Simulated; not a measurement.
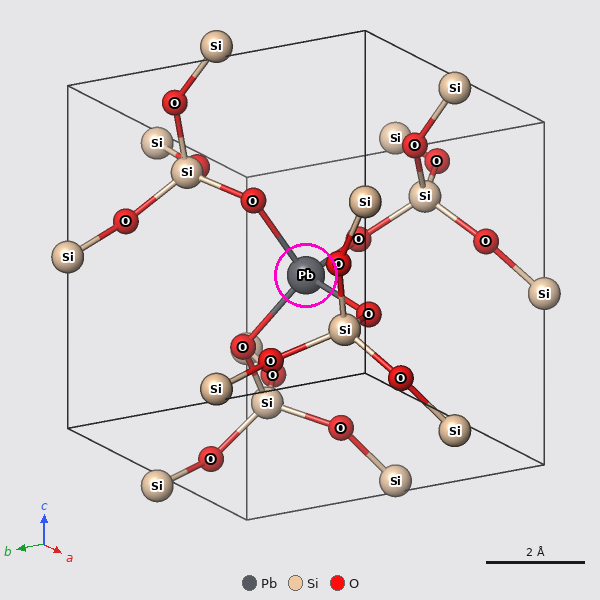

The crystal in a ball-and-stick representation, seen from a general direction. The parallelepiped is the supercell. The host is SiO$_{2}$, in a cell of 24 sites, and the cell is neutral. A ring marks the defect's site.

Question: What defect is present?

Answer: Lead on a silicon site (a substitutional impurity). It is bonded to four O in a tetrahedral arrangement at about 2.1 Å.

The atoms were relaxed in the host's cell with DFT PBE, scalar-relativistic, plane waves, PAW.

The PBE relaxation behind this (24 atoms in its input) needed 6.5 s on 8 threads of Intel Xeon 6975P-C (Granite Rapids), with a peak memory of 0.63 GiB. The machine was shared with other jobs. The program was a development build.
